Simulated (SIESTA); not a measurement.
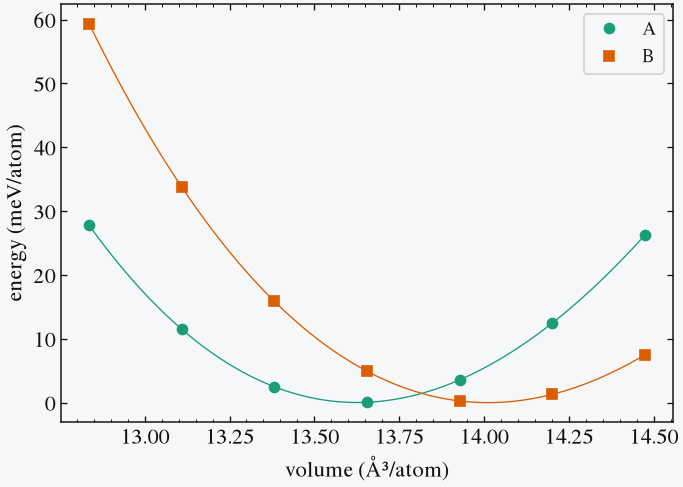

The figure compares two calculations of the energy against volume, each curve from its own zero. The first is for SiO₂, space group P6_422 (No. 181).

The cell holds 9 atoms.

Computed with SIESTA 5.4.2: DFT in numerical atomic orbitals with pseudopotentials, no spin polarisation; energies at scaled volumes of the given cell, shape and fractions fixed, counted from the fit's minimum, third-order Birch-Murnaghan fit. Level: LDA.

k mesh 4×4×4; occupations Fermi–Dirac; smearing width 0.05 eV; potentials PseudoDojo 0.4 standard, converted to PSML, two zetas on semicore shells; program settings basis DZP, mesh cutoff 800 Ry.

In the second, the level changes from LDA to PBEsol.

Q: Which of A and B is the second calculation, and what did the change do?

A: B. The equilibrium volume rises from 13.63 to 14.01 Å³/atom (+2.8 %) and the bulk modulus falls from 176 to 166 GPa (−5.7 %).

For both, limits of the calculation: mulliken charges mean little with such far-reaching orbitals; the atomic fractions, and in a volume scan the shape, are frozen while scaling, which makes layered, chain and framework solids too stiff.

V0 and the bulk modulus come from third-order Birch–Murnaghan fits.

Wall time of the runs with 9 atoms in the input: LDA single point (7 runs), 71 to 83 s each; PBEsol single point (7 runs), 79 to 95 s each; LDA equation of state, 8.9 min; PBEsol equation of state, 10 min. They ran on one thread of Arm Neoverse V2. The times give a sense of scale, and aren't a controlled comparison. The hosts were shared, so the times are rough.
